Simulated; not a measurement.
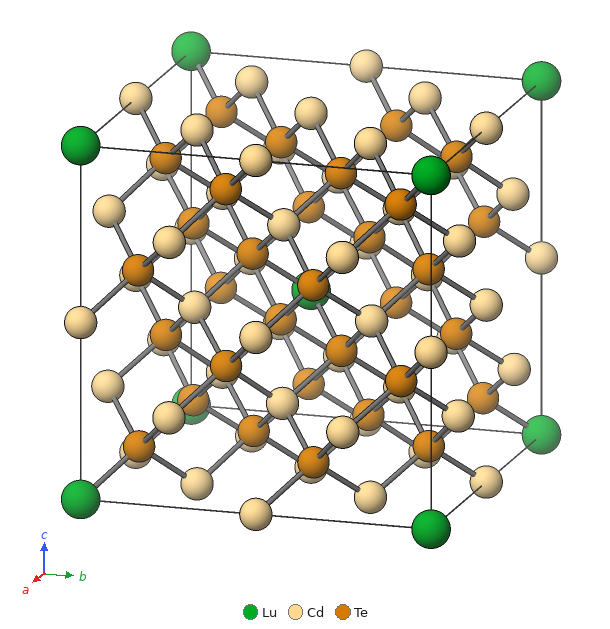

The crystal in a ball-and-stick representation, seen slightly off an axis. The parallelepiped is the drawn cell (a repeat of the simulation cell).

Bonds shown: Cd–Te up to 3.56 Å, Lu–Te up to 3.63 Å (cut-off distances).

The composition is LuCd15Te16.

**How many neighbours does Lu have, and of what kind?**

Four Te in a tetrahedral arrangement.

**Give the coordination environment of Cd.**

Four Te in a tetrahedral arrangement.

**Describe the connectivity.**

The bonds build a three-dimensional framework.

The initial geometry was a structure listed in the Materials Project, repeated into a supercell with a point defect put in. The atoms were relaxed in a fixed cell with the program, DFT r2SCAN, scalar-relativistic, plane waves, PAW.

Timing: a run of the r2SCAN relaxation behind this (32 atoms in its input) took 15 min of wall time on 8 threads of Arm Neoverse V2, with a peak memory of 11 GiB. The host was shared, and the program was a development build.
